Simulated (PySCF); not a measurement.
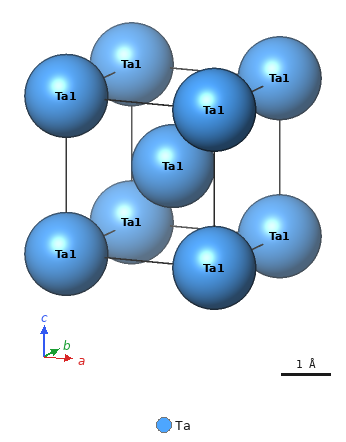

Fig. 1: The structure (spheres-only view of the cell 2 times as large as that of the calculation, set on its symmetry axes, seen slightly off an axis; atoms are numbered from 1 in the order of the input). An atom can appear more than once, as a periodic image.

## Density-of-states run, with input and output: Ta (part 1 of 3)

Ta (1 atom in the cell), computed with Kohn-Sham DFT of a periodic cell in Gaussian orbitals, PBEsol, DZVP-MOLOPT-SR/GTH-PBE, no spin polarisation (PySCF 2.14.0).

The structure derives from an entry of the Crystallography Open Database.

**The program's output**
```
UserWarning: Electron number 13 and spin 0 are not consistent in cell

  warnings.warn('Electron number %d and spin %d are not consistent '
Discarded 0 diffused primitive functions, 0 contracted functions

PySCF version 2.14.0

[INPUT] verbose = 4
[INPUT] num. atoms = 1
[INPUT] num. electrons = 13
[INPUT] charge = 0
[INPUT] spin (= nelec alpha-beta = 2S) = 0
[INPUT] symmetry False subgroup None
[INPUT] Mole.unit = A
[INPUT] Symbol           X                Y                Z      unit          X                Y                Z       unit  Magmom
[INPUT]  1 Ta     0.000000000000   0.000000000000   0.000000000000 AA    0.000000000000   0.000000000000   0.000000000000 Bohr   0.0

nuclear repulsion = -49.2739117127199
number of shells = 4
number of NR pGTOs = 96
number of NR cGTOs = 26
basis = DZVP-MOLOPT-SR-GTH-q13
ecp = {}
lattice vectors  a1 [-3.120466955, 3.120466955, 3.120466955]
                 a2 [3.120466955, -3.120466955, 3.120466955]
                 a3 [3.120466955, 3.120466955, -3.120466955]
dimension = 3
low_dim_ft_type = None
Cell volume = 121.54
exp_to_discard = 0.02
rcut = 31.84744199325403 (nimgs = [8 8 8])
precision = 1e-08
pseudo = GTH-PBE-q13
ke_cutoff = 88
    = [25 25 25] mesh (15625 PWs)
[Cell] Point group symbol:  m-3m
time reversal: False
k-points in IBZ                         weights
  0:  0.000000,  0.000000,  0.000000    1/1728
  1:  0.500000,  0.500000,  0.000000    6/1728
  2:  0.500000,  0.500000,  0.500000    1/1728
  3:  0.583333,  0.416667,  0.000000    12/1728
  4:  0.583333,  0.500000,  0.500000    12/1728
  5:  0.583333,  0.583333,  0.416667    6/1728
  6:  0.666667,  0.333333, -0.000000    12/1728
  7:  0.666667,  0.500000,  0.416667    24/1728
  8:  0.666667,  0.500000,  0.500000    12/1728
  9:  0.666667,  0.583333,  0.416667    24/1728
 10:  0.666667,  0.666667,  0.333333    6/1728
 11:  0.666667,  0.666667,  0.666667    8/1728
 12:  0.750000,  0.250000,  0.000000    12/1728
 13:  0.750000,  0.416667,  0.416667    8/1728
 14:  0.750000,  0.500000,  0.416667    48/1728
 15:  0.750000,  0.500000,  0.500000    12/1728
 16:  0.750000,  0.583333,  0.333333    24/1728
 17:  0.750000,  0.583333,  0.416667    24/1728
 18:  0.750000,  0.666667,  0.333333    24/1728
 19:  0.750000,  0.666667,  0.583333    48/1728
 20:  0.750000,  0.750000,  0.250000    6/1728
 21:  0.750000,  0.750000,  0.500000    24/1728
 22:  0.750000,  0.750000,  0.750000    2/1728
 23:  0.833333,  0.166667,  0.000000    12/1728
 24:  0.833333,  0.416667,  0.416667    24/1728
 25:  0.833333,  0.500000,  0.333333    24/1728
 26:  0.833333,  0.500000,  0.416667    48/1728
 27:  0.833333,  0.500000,  0.500000    12/1728
 28:  0.833333,  0.583333,  0.333333    48/1728
 29:  0.833333,  0.583333,  0.416667    24/1728
 30:  0.833333,  0.583333,  0.583333    24/1728
 31:  0.833333,  0.666667,  0.250000    24/1728
 32:  0.833333,  0.666667,  0.333333    24/1728
 33:  0.833333,  0.666667,  0.500000    48/1728
 34:  0.833333,  0.750000,  0.250000    24/1728
 35:  0.833333,  0.750000,  0.416667    48/1728
 36:  0.833333,  0.750000,  0.750000    24/1728
 37:  0.833333,  0.833333,  0.166667    6/1728
 38:  0.833333,  0.833333,  0.333333    24/1728
 39:  0.833333,  0.833333,  0.666667    12/1728
 40:  0.833333,  0.833333,  0.750000    24/1728
 41:  0.833333,  0.833333,  0.833333    8/1728
 42:  0.916667,  0.083333, -0.000000    12/1728
 43:  0.916667,  0.416667,  0.333333    24/1728
 44:  0.916667,  0.416667,  0.416667    24/1728
 45:  0.916667,  0.500000,  0.333333    48/1728
 46:  0.916667,  0.500000,  0.416667    48/1728
 47:  0.916667,  0.500000,  0.500000    12/1728
 48:  0.916667,  0.583333,  0.250000    24/1728
 49:  0.916667,  0.583333,  0.333333    48/1728
 50:  0.916667,  0.583333,  0.416667    24/1728
 51:  0.916667,  0.583333,  0.500000    48/1728
 52:  0.916667,  0.666667,  0.250000    48/1728
 53:  0.916667,  0.666667,  0.333333    24/1728
 54:  0.916667,  0.666667,  0.416667    48/1728
 55:  0.916667,  0.750000,  0.166667    24/1728
 56:  0.916667,  0.750000,  0.250000    24/1728
 57:  0.916667,  0.750000,  0.333333    48/1728
 58:  0.916667,  0.750000,  0.666667    24/1728
 59:  0.916667,  0.750000,  0.750000    24/1728
 60:  0.916667,  0.833333,  0.166667    24/1728
 61:  0.916667,  0.833333,  0.250000    48/1728
 62:  0.916667,  0.833333,  0.666667    48/1728
 63:  0.916667,  0.833333,  0.750000    48/1728
 64:  0.916667,  0.833333,  0.833333    24/1728
 65:  0.916667,  0.916667,  0.083333    6/1728
 66:  0.916667,  0.916667,  0.166667    24/1728
 67:  0.916667,  0.916667,  0.583333    12/1728
 68:  0.916667,  0.916667,  0.666667    24/1728
 69:  0.916667,  0.916667,  0.750000    24/1728
 70:  0.916667,  0.916667,  0.833333    24/1728
 71:  0.916667,  0.916667,  0.916667    8/1728

******** <class 'pyscf.pbc.scf.smearing.SmearingKsymAdaptedKRKS'> ********
method = SmearingKsymAdaptedKRKS
initial guess = minao
damping factor = 0
level_shift factor = 0
DIIS = <class 'pyscf.scf.diis.CDIIS'>
diis_start_cycle = 1
diis_space = 8
diis_damp = 0
SCF conv_tol = 1e-07
SCF conv_tol_grad = None
SCF max_cycles = 60
direct_scf = True
direct_scf_tol = 1e-13

******** PBC SCF flags ********
N kpts (BZ) = 1728
N kpts (IBZ) = 72
Exchange divergence treatment (exxdiv) = ewald
    madelung (= occupied orbital energy shift) = 0.048593601294601274
    Total energy shift due to Ewald probe charge = -1/2 * Nelec*madelung = -0.315858408415
DF object = <pyscf.pbc.df.fft.FFTDF object>
XC functionals = pbesol
small_rho_cutoff = 0
Uniform grid, mesh = [25 25 25]
Set gradient conv threshold to 0.000316228
nelec by numeric integration = 13.000000000000004
init E= -58.7226152351276
    sigma = 0.00183747  Optimized mu = 0.702760524337  entropy = 0.329773170108
nelec by numeric integration = 13.0
    Total E(T) = -58.1349414921239  Free energy = -58.1355474404308  E0 = -58.1352444662774
cycle= 1 E= -58.1349414921239  delta_E= 0.588  |g|= 2.08  |ddm|= 33.9
    sigma = 0.00183747  Optimized mu = 0.66401254977  entropy = 0.169820925086
nelec by numeric integration = 13.000000000000002
    Total E(T) = -58.1517019099852  Free energy = -58.1520139508404  E0 = -58.1518579304128
cycle= 2 E= -58.1517019099852  delta_E= -0.0168  |g|= 1.21  |ddm|= 26.6
    sigma = 0.00183747  Optimized mu = 0.678939051503  entropy = 0.28488254263
nelec by numeric integration = 12.999999999999996
    Total E(T) = -58.1610732221946  Free energy = -58.1615966853202  E0 = -58.1613349537574
cycle= 3 E= -58.1610732221946  delta_E= -0.00937  |g|= 0.0159  |ddm|=  8.9
    sigma = 0.00183747  Optimized mu = 0.678571642546  entropy = 0.283722370039
nelec by numeric integration = 13.000000000000004
    Total E(T) = -58.1610769306549  Free energy = -58.1615982619982  E0 = -58.1613375963266
cycle= 4 E= -58.1610769306549  delta_E= -3.71e-06  |g|= 1.65e-05  |ddm|= 0.113
    sigma = 0.00183747  Optimized mu = 0.678571551055  entropy = 0.283719327419
nelec by numeric integration = 12.999999999999996
    Total E(T) = -58.1610769362478  Free energy = -58.1615982620004  E0 = -58.1613375991241
cycle= 5 E= -58.1610769362478  delta_E= -5.59e-09  |g|= 3.72e-06  |ddm|= 0.000188
    sigma = 0.00183747  Optimized mu = 0.678571635694  entropy = 0.283720194589
```

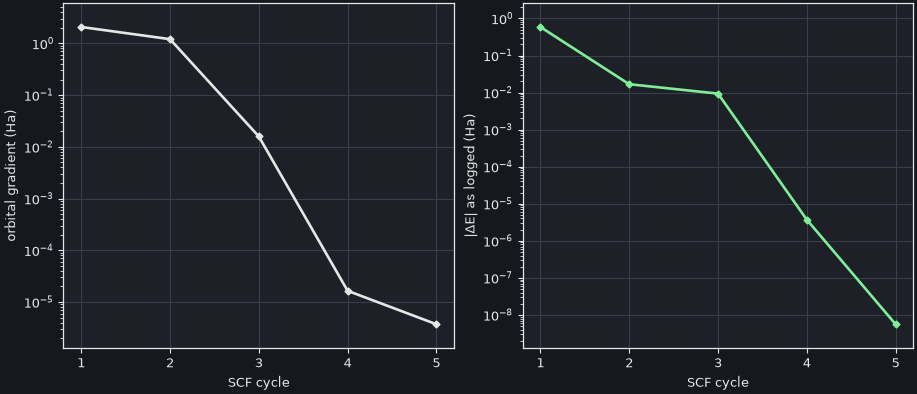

Fig. 2: Convergence of the self-consistent field: orbital gradient and size of the energy change against the SCF cycle. The residual falls at every step.

```
nelec by numeric integration = 13.000000000000002
    Total E(T) = -58.1610769346546  Free energy = -58.1615982620005  E0 = -58.1613375983275
Extra cycle  E= -58.1610769346546  delta_E= 1.59e-09  |g|= 2.45e-06  |ddm|= 6.31e-05
converged SCF energy = -58.1610769346546
levels (eV)
k  0.0000  0.0000  0.0000   -48.303 -14.518 -14.518 -14.518 10.545 19.266 19.266 19.266 22.621 22.621 35.500 35.500
k  0.5000  0.5000  0.0000   -48.184 -15.717 -14.905 -14.526 14.086 16.960 20.121 22.464 23.513 26.427 30.312 32.752
k  0.5000  0.5000  0.5000   -48.096 -15.353 -15.353 -15.353 14.664 14.664 25.468 25.468 25.468 27.907 27.907 27.907
k  0.5833  0.4167  0.0000   -48.192 -15.642 -14.880 -14.526 14.073 17.081 19.391 22.538 23.366 25.502 31.173 33.192
k  0.5833  0.5000  0.5000   -48.102 -15.378 -15.324 -15.301 14.841 14.888 23.777 23.815 25.526 27.796 28.649 29.386
k  0.5833  0.5833  0.4167   -48.108 -15.353 -15.295 -15.295 14.990 15.110 23.257 23.257 24.808 26.062 30.575 30.575
k  0.6667  0.3333 -0.0000   -48.214 -15.435 -14.811 -14.524 13.767 17.428 18.471 22.347 23.052 23.656 33.246 34.341
k  0.6667  0.5000  0.4167   -48.113 -15.398 -15.319 -15.179 15.190 15.292 21.397 23.351 24.741 27.543 29.762 30.445
k  0.6667  0.5000  0.5000   -48.118 -15.446 -15.244 -15.155 15.275 15.544 21.498 21.529 25.690 27.433 29.162 31.330
k  0.6667  0.5833  0.4167   -48.125 -15.399 -15.216 -15.163 15.451 15.620 21.498 21.517 24.669 25.261 31.701 32.492
k  0.6667  0.6667  0.3333   -48.142 -15.312 -15.139 -15.139 15.736 15.955 21.086 21.086 23.311 23.686 34.597 34.597
k  0.6667  0.6667  0.6667   -48.169 -15.352 -15.352 -14.672 16.034 17.459 17.459 23.121 23.121 27.334 30.673 30.673
k  0.7500  0.2500  0.0000   -48.244 -15.142 -14.715 -14.522 12.855 17.952 18.393 21.856 21.990 22.780 35.655 35.794
k  0.7500  0.4167  0.4167   -48.127 -15.383 -15.383 -15.000 15.772 15.772 19.223 23.596 23.596 28.684 30.010 30.010
k  0.7500  0.5000  0.4167   -48.132 -15.466 -15.241 -15.000 15.665 16.042 19.457 21.780 24.584 27.338 29.951 32.268
k  0.7500  0.5000  0.5000   -48.140 -15.538 -15.134 -14.952 15.523 16.575 19.616 20.186 25.923 26.731 29.553 33.095
k  0.7500  0.5833  0.3333   -48.145 -15.407 -15.158 -15.004 15.847 16.066 19.799 21.271 23.475 25.054 32.678 34.284
k  0.7500  0.5833  0.4167   -48.147 -15.480 -15.106 -14.958 15.636 16.470 19.688 20.366 24.893 25.033 31.652 34.288
k  0.7500  0.6667  0.3333   -48.166 -15.327 -15.032 -14.968 15.505 16.692 19.846 20.346 23.050 23.628 34.877 36.603
k  0.7500  0.6667  0.5833   -48.173 -15.502 -15.157 -14.659 15.673 17.114 18.046 22.510 23.479 28.272 28.742 32.485
k  0.7500  0.7500  0.2500   -48.192 -15.164 -14.928 -14.928 14.789 17.512 19.758 19.758 21.702 23.610 38.749 38.749
k  0.7500  0.7500  0.5000   -48.184 -15.502 -15.027 -14.646 15.367 17.048 17.929 22.158 23.400 26.902 30.272 33.886
k  0.7500  0.7500  0.7500   -48.176 -15.124 -15.124 -15.124 17.262 17.262 17.262 23.664 23.664 25.442 31.628 31.628
k  0.8333  0.1667  0.0000   -48.273 -14.837 -14.618 -14.520 11.712 18.554 18.863 20.450 21.900 22.643 36.176 37.040
k  0.8333  0.4167  0.4167   -48.145 -15.469 -15.292 -14.822 16.133 16.675 17.765 22.227 23.882 28.546 29.243 31.835
k  0.8333  0.5000  0.3333   -48.151 -15.480 -15.211 -14.822 16.144 16.386 18.274 21.780 23.449 27.304 30.206 33.334
k  0.8333  0.5000  0.4167   -48.154 -15.553 -15.118 -14.809 15.534 17.111 18.383 20.815 24.648 26.986 29.956 33.776
k  0.8333  0.5000  0.5000   -48.162 -15.628 -15.021 -14.742 15.041 17.888 18.169 20.516 25.632 26.168 29.923 34.670
k  0.8333  0.5833  0.3333   -48.168 -15.454 -15.053 -14.813 15.485 16.865 18.805 20.785 23.427 25.070 32.300 35.556
k  0.8333  0.5833  0.4167   -48.170 -15.562 -14.995 -14.745 15.055 17.616 18.274 20.741 24.624 25.181 31.286 35.879
k  0.8333  0.5833  0.5833   -48.177 -15.615 -15.020 -14.621 14.936 17.081 18.866 22.247 23.794 27.637 29.066 33.051
k  0.8333  0.6667  0.2500   -48.191 -15.288 -14.941 -14.809 14.835 17.358 19.107 20.171 22.611 23.753 34.717 37.370
k  0.8333  0.6667  0.3333   -48.190 -15.378 -14.923 -14.753 14.767 17.508 18.569 20.605 23.286 23.766 33.563 37.088
k  0.8333  0.6667  0.5000   -48.184 -15.569 -14.979 -14.619 14.909 17.138 18.422 22.225 23.547 26.717 30.193 33.695
k  0.8333  0.7500  0.2500   -48.218 -15.126 -14.823 -14.757 13.867 18.210 18.976 19.867 21.514 23.735 36.340 37.896
k  0.8333  0.7500  0.4167   -48.203 -15.438 -14.874 -14.611 14.535 17.317 17.894 21.856 23.419 24.829 32.479 35.056
k  0.8333  0.7500  0.7500   -48.177 -15.327 -15.111 -14.905 16.658 17.209 17.588 23.519 23.608 26.230 30.309 31.865
k  0.8333  0.8333  0.1667   -48.246 -14.904 -14.721 -14.721 12.800 19.203 19.203 19.531 20.389 23.635 37.577 39.489
k  0.8333  0.8333  0.3333   -48.229 -15.243 -14.747 -14.592 13.553 17.750 17.964 21.551 22.915 23.268 34.931 36.306
k  0.8333  0.8333  0.6667   -48.178 -15.421 -15.070 -14.825 16.250 16.863 18.177 23.322 23.625 26.908 29.483 32.891
Mulliken charges [-0.]

WARN: Occupied band above Fermi level:
k=223, mo_e=[-1.770328 -0.574376 -0.551131 -0.538342  0.544618  0.644104  0.678107
  0.785639  0.894134  0.977216  1.105157  1.253255  1.333279  1.548838
  1.741675  1.837637  1.990466  1.997229  2.132089  2.207879  2.266628
  2.551945  2.620724  3.134328  3.427075  8.761325], mo_occ=[2.       2.       2.       2.       2.       2.       1.125686 0.
 0.       0.       0.       0.       0.       0.       0.       0.
 0.       0.       0.       0.       0.       0.       0.       0.
 0.       0.      ]

WARN: Occupied band above Fermi level:
k=226, mo_e=[-1.770328 -0.574376 -0.551131 -0.538342  0.544618  0.644104  0.678107
  0.785639  0.894134  0.977216  1.105157  1.253255  1.333279  1.548838
  1.741675  1.837637  1.990466  1.997229  2.132089  2.207879  2.266628
  2.551945  2.620724  3.134328  3.427075  8.761325], mo_occ=[2.       2.       2.       2.       2.       2.       1.125686 0.
 0.       0.       0.       0.       0.       0.       0.       0.
 0.       0.       0.       0.       0.       0.       0.       0.
 0.       0.      ]

WARN: Occupied band above Fermi level:
k=234, mo_e=[-1.770328 -0.574376 -0.551131 -0.538342  0.544618  0.644104  0.678107
  0.785639  0.894134  0.977216  1.105157  1.253255  1.333279  1.548838
  1.741675  1.837637  1.990466  1.997229  2.132089  2.207879  2.266628
  2.551945  2.620724  3.134328  3.427075  8.761325], mo_occ=[2.       2.       2.       2.       2.       2.       1.125686 0.
 0.       0.       0.       0.       0.       0.       0.       0.
 0.       0.       0.       0.       0.       0.       0.       0.
 0.       0.      ]

WARN: Occupied band above Fermi level:
k=238, mo_e=[-1.770328 -0.574376 -0.551131 -0.538342  0.544618  0.644104  0.678107
  0.785639  0.894134  0.977216  1.105157  1.253255  1.333279  1.548838
  1.741675  1.837637  1.990466  1.997229  2.132089  2.207879  2.266628
  2.551945  2.620724  3.134328  3.427075  8.761325], mo_occ=[2.       2.       2.       2.       2.       2.       1.125686 0.
 0.       0.       0.       0.       0.       0.       0.       0.
 0.       0.       0.       0.       0.       0.       0.       0.
 0.       0.      ]

WARN: Occupied band above Fermi level:
k=270, mo_e=[-1.770328 -0.574376 -0.551131 -0.538342  0.544618  0.644104  0.678107
  0.785639  0.894134  0.977216  1.105157  1.253255  1.333279  1.548838
  1.741675  1.837637  1.990466  1.997229  2.132089  2.207879  2.266628
  2.551945  2.620724  3.134328  3.427075  8.761325], mo_occ=[2.       2.       2.       2.       2.       2.       1.125686 0.
 0.       0.       0.       0.       0.       0.       0.       0.
 0.       0.       0.       0.       0.       0.       0.       0.
 0.       0.      ]

WARN: Occupied band above Fermi level:
k=271, mo_e=[-1.770328 -0.574376 -0.551131 -0.538342  0.544618  0.644104  0.678107
  0.785639  0.894134  0.977216  1.105157  1.253255  1.333279  1.548838
  1.741675  1.837637  1.990466  1.997229  2.132089  2.207879  2.266628
  2.551945  2.620724  3.134328  3.427075  8.761325], mo_occ=[2.       2.       2.       2.       2.       2.       1.125686 0.
 0.       0.       0.       0.       0.       0.       0.       0.
 0.       0.       0.       0.       0.       0.       0.       0.
 0.       0.      ]
```

Timing: a run of the PySCF calculation behind this needed 7.7 min of wall time on 4 threads of AMD EPYC (Zen 3). The host was shared with other jobs, which can slow a run.
